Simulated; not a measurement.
# Mending a single-point calculation on TiAl₃

System: TiAl₃ (Cmmm, 8 atoms in the cell).
Method of run 1: DFT, LDA, plane waves, PAW, PAW set soft_1.

The structure derives from a Materials Project entry. Text and figures count atoms from 1; the logs count them from 0 in places.

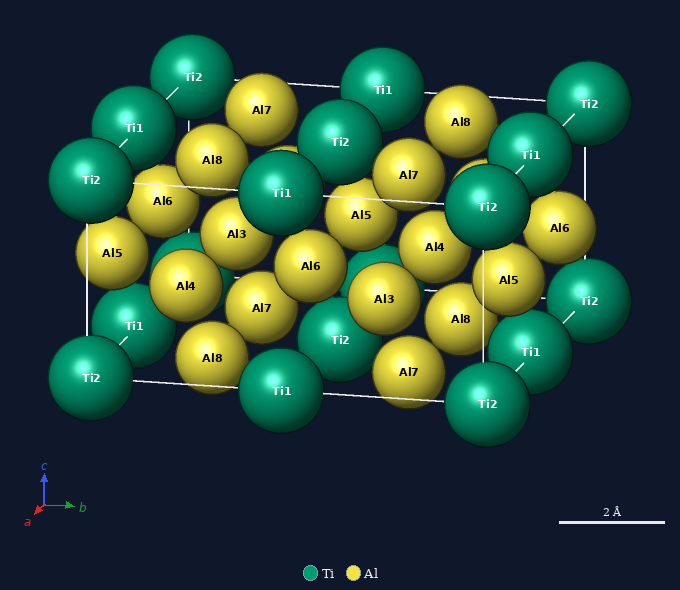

**Figure 1.** The input geometry (spheres-only view of the cell 2 times as large as that of the calculation, set on its symmetry axes, seen slightly off an axis; atoms are numbered from 1 in the order of the input).

Input file, run 1:
```yaml
crystal:
  lattice:
    - [-3.9105245017, 0.0, 0.0]
    - [0.0, 3.9105245017, 3.9105245017]
    - [0.0, 3.9105245017, -3.9105245017]
  atoms:
    - { symbol: Ti, position: [0.0, 0.4899501972, 0.4899501972] }
    - { symbol: Ti, position: [0.0, 0.0100498028, 0.0100498028] }
    - { symbol: Al, position: [0.5, 0.75, 0.75] }
    - { symbol: Al, position: [0.5, 0.25, 0.25] }
    - { symbol: Al, position: [0.5, 0.75, 0.25] }
    - { symbol: Al, position: [0.5, 0.25, 0.75] }
    - { symbol: Al, position: [0.0, 0.5067670287, -0.0067670287] }
    - { symbol: Al, position: [0.0, -0.0067670287, 0.5067670287] }
basis:
  ecutwfc: 520.0
kpoints:
  mp_grid: { grid: [10, 8, 8] }
hamiltonian:
  xc: lda
  pseudopotentials: { kind: paw, paw: { folder: soft_1 } }
scf:
  occupations: { method: gaussian, width: 0.15 }
  mixing_beta: 0.3
  max_iter: 80
output:
  forces: true
  eigenvalues: true
  stress: true
```

Command:
```bash
dft run input.yaml --threads 4 --pin off --max-ram 8192MiB --backend cpu --events-out ev --progress --plain --runs-dir out
```

Hardware: 4 threads of Arm Neoverse N1, 98 GiB of memory available, shared host.

Output (run 1):
```
Error: YAML parse error: error: line 24 column 3: unknown field `mixing_beta`, expected one of max_iter, algorithm, n_extra_bands, self_checks, convergence, lower_state_search, omitted_lower_state_checks, lower_solution_reach, mixing, occupations, eigensolver, initial_density, exx
  --> <input>:24:3
   |
22 | scf:
23 |   occupations: { method: gaussian, width: 0.15 }
24 |   mixing_beta: 0.3
   |   ^ unknown field `mixing_beta`, expected one of max_iter, algorithm, n_extra_bands, self_checks, convergence, lower_state_search, omitted_lower_state_checks, lower_solution_reach, mixing, occupations, eigensolver, initial_density, exx
25 |   max_iter: 80
26 | output:
   |
```

**What went wrong, and how is the input to be mended?**

This input holds a deliberate fault: a keyword of another program (`scf.mixing_beta`). The program refused the input: “YAML parse error: error: line 24 column 3: unknown field `mixing_beta`, expected one of max_iter, algorithm, n_extra_bands, self_checks, convergence, lower_state_search, omitted_lower_state_checks, lower_solution_reach, mixing, occupations, eigensolver, initial_density, exx --> <input>:24:3 | 22 | scf: 23 | …”

A run of the same system that converges differs from this input as follows (lines with − go, lines with + come):
```diff
-  mixing_beta: 0.3
-  max_iter: 80
```

Output, shortened to warnings, some set-up lines, iterations and results (run 2):
```
Warning: [file] the record states the generating functional pbe (its physics header spells it `PBE`), which answers neither for hamiltonian.xc's functional nor for the lda family's — results may be inconsistent (PPs are generated against a specific XC)
Warning: [file] the record states the generating functional pbe (its physics header spells it `PBE`), which answers neither for hamiltonian.xc's functional nor for the lda family's — results may be inconsistent (PPs are generated against a specific XC)
Basis set: ecut = 520 eV, 3203 PW (Γ)
Symmetry: 8 space group operations
k-points: 126 of 640
Initial density: superposition of atomic densities (chi_scale 0.1, normalization cell, long waves kept (reshape's long-wave potential 0.00 eV rms))
[...]
SCF iter   1: F=—  HF=-7981.795669 eV  |F-HF|=—  |Δ(HF+E_count)|=         —  Δρ=2.96e-2  dr2=1.41e0  ethr=3.10e-3  ⟨swp⟩=6.4  Hψ=16188  notcnv=0
SCF iter   2: F=—  HF=-7981.318639 eV  |F-HF|=—  |Δ(HF+E_count)|=   4.77e-1  Δρ=1.87e-2  dr2=6.12e-1  ethr=3.10e-3  ⟨swp⟩=2.0  Hψ=5021  notcnv=0  defer=7
SCF iter   3: F=—  HF=-7981.019503 eV  |F-HF|=—  |Δ(HF+E_count)|=   2.99e-1  Δρ=2.16e-3  dr2=4.02e-3  ethr=1.46e-3  ⟨swp⟩=2.0  Hψ=5761  notcnv=0  defer=105
SCF iter   4: F=—  HF=-7981.017488 eV  |F-HF|=—  |Δ(HF+E_count)|=   2.02e-3  Δρ=4.03e-4  dr2=1.43e-4  ethr=9.57e-6  ⟨swp⟩=2.6  Hψ=5663  notcnv=0  defer=122
SCF iter   5: F=—  HF=-7981.017426 eV  |F-HF|=—  |Δ(HF+E_count)|=   6.13e-5  Δρ=7.59e-5  dr2=1.00e-5  ethr=3.41e-7  ⟨swp⟩=2.0  Hψ=5471  notcnv=0  defer=122
SCF iter   6: F=—  HF=-7981.017421 eV  |F-HF|=—  |Δ(HF+E_count)|=   5.31e-6  Δρ=1.71e-5  dr2=3.69e-7  ethr=2.39e-8  ⟨swp⟩=2.1  Hψ=4629  notcnv=0  defer=167
SCF iter   7: F=-7981.017421 eV  HF=-7981.017421 eV  |F-HF|=3.56e-9  |Δ(HF+E_count)|=   5.95e-8  Δρ=2.15e-6  dr2=5.40e-9  ethr=2.38e-10  ⟨swp⟩=9.5  Hψ=15112  notcnv=0
SCF 1 converged in 7 iterations: F = -7981.017421 eV  dr2 = 5.40e-9
SCF converged after 7 iterations
Free energy (F): -7981.017421 eV
Harris-Foulkes:  -7981.017421 eV  (|F-HF|=3.56e-9)
Internal energy: -7980.967304 eV  (E = F + TS)
E sigma→0 (E₀):  -7980.992362 eV
Entropy (-TS):   -0.050118 eV (-6.265 meV/atom)
Fermi energy:    10.616600 eV
--- Per-component energies (eV) ---
  E_band       = -281.170721
  E_kinetic    = 710.500515
  E_local      = -2468.107876  (includes V_loc(G=0)·N_el)
  E_nonlocal   = 198.553621
  E_hartree    = 1063.602078
  E_xc         = -460.215451
  E_vxc        = -474.082297  (∫ρ·V_xc dr)
  E_paw        = -4661.764549  (= ΣΔE_a)
  E_vpaw       = -375.235766  (= ΣTr[D̂ρ^β])
  E_aug_tail   = -0.000046  (compensation charges beyond the density's cutoff)
  E_ewald      = -2364.521797
  E_core_change = 0.986201  (= ΣΔE_core)
  E_smearing   = -0.050118  (= −TS)
  E_closure    = -0.000000  (closes the sum)
  Σ components = -7981.017421   (vs F -7981.017421, Δ=0.00e0)
--- Forces (eV/Å), atoms counted from 1 ---
  atom   1  Ti     0.00000000     0.43074870     0.00000000
  atom   2  Ti     0.00000000    -0.43074870     0.00000000
  atom   3  Al    -0.00000000     0.00000000     0.00000000
  atom   4  Al     0.00000000     0.00000000     0.00000000
  atom   5  Al     0.00000000     0.00000000     0.00000000
  atom   6  Al     0.00000000     0.00000000     0.00000000
  atom   7  Al     0.00000000     0.00000000    -0.15638494
  atom   8  Al     0.00000000     0.00000000     0.15638494
  max |Σ_I F_I| component: 4.93e-32 eV/Å
--- Stress (GPa, compression-positive) ---
        0.048359       0.000000       0.000000
        0.000000       0.586172       0.000000
        0.000000       0.000000      -0.016975
  P = ⅓ Tr σ = 0.2059 GPa (2.059 kbar)
```

The two runs side by side:

```csv
quantity,run 1,run 2
outcome,refused,converged
free energy per atom (eV),–,−997.6272
gap on the mesh (eV),–,0.00
pressure (GPa),–,0.21
volume per atom (Å³),–,14.95
largest force (eV/Å),–,0.431
SCF iterations,–,7
irreducible k-points,–,126
plane waves at Γ,–,3203
```

Notes on run 2: Warnings of the run: the PAW datasets were made with another functional.
